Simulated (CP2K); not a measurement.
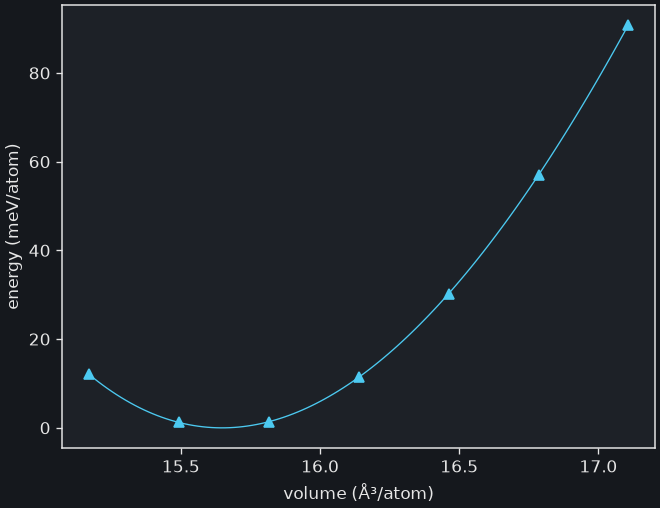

The picture above shows the energy against volume.

Calculation (CP2K 2026.2): DFT in Gaussian orbitals with a plane-wave density, no spin polarisation; energies at scaled volumes of the given cell, shape and fractions fixed, counted from the fit's minimum, third-order Birch-Murnaghan fit. Level: PBEsol.

Question: For which of these solids was it computed?
A. NbPd₂, Immm (No. 71)
B. HfN, Fm-3m (No. 225)
C. NbRu, Pm-3m (No. 221)

Answer: C, NbRu: energy from 1.22 meV/atom to 90.80 meV/atom, V0 15.65 Å³/atom, B0 250 GPa. The others give: HfN, energy from 0.21 meV/atom to 51.91 meV/atom, V0 11.31 Å³/atom, B0 285 GPa; NbPd₂, energy from 0.00 meV/atom to 60.83 meV/atom, V0 15.42 Å³/atom, B0 222 GPa.

For NbPd₂, limits of the calculation: the atomic fractions, and in a volume scan the shape, are frozen while scaling, which makes layered, chain and framework solids too stiff.

Time and hardware: 3 timed runs behind this (PBEsol equation of state; inputs of 2 to 3 atoms) needed 8.8 to 37 min of wall time each, on one thread of Arm Neoverse V1 or Arm Neoverse V2. The hosts were shared with other jobs, which can slow a run.
